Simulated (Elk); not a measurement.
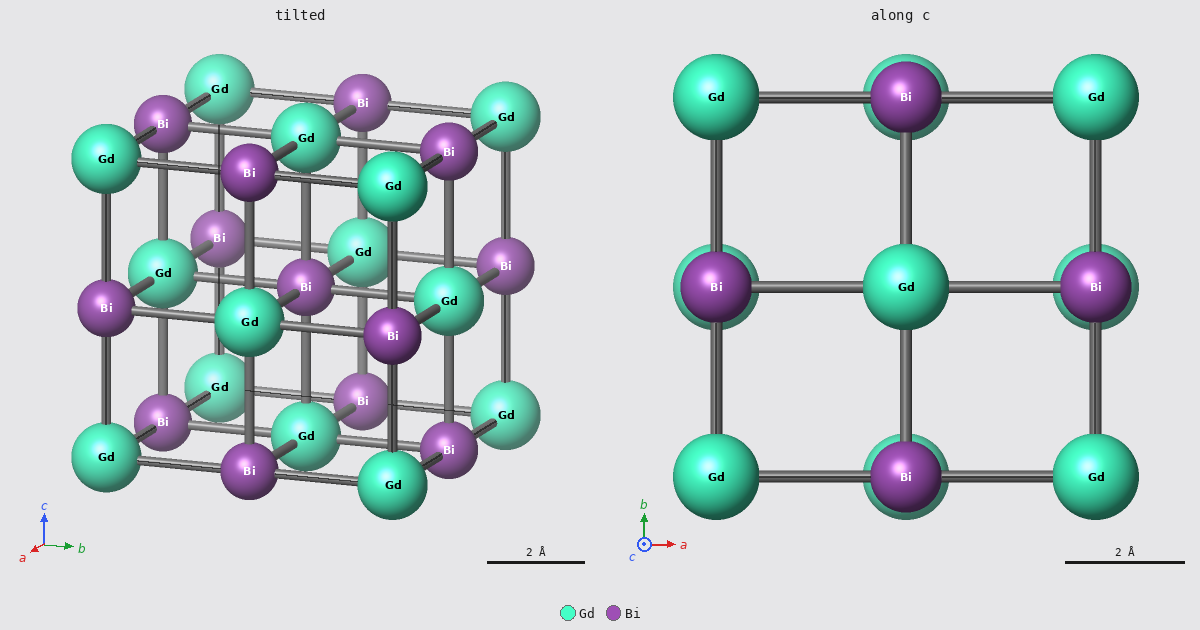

This ball-and-stick model is shown slightly off an axis and along the c axis. The frame is the conventional unit cell; atoms at its boundary are shown with their periodic copies. Cell: a = 6.388 Å, b = 6.388 Å, c = 6.388 Å, α = 90.00°, β = 90.00°, γ = 90.00°.

Describe the arrangement of the atoms.

The compound is GdBi. It is face-centred cubic, space group Fm-3m (No. 225). Structure type: rock salt (NaCl type). Content of the cell: 4 Gd, 4 Bi (Z = 4). Gd is linked to six Bi in an octahedral arrangement at about 3.2 Å. The coordination shell of Bi holds six Gd in an octahedral arrangement at about 3.2 Å. The bonds build a three-dimensional framework.

Origin of the cell: a structure listed in the Materials Project. Earlier steps of the study may have refined or changed the cell and positions. Elk was used for an electronic-structure calculation on it.

Run time: the Elk run behind this (2 atoms in its input) needed 71 s on one thread (processor not recorded). Launch command: `OMP_NUM_THREADS=1 elk`.
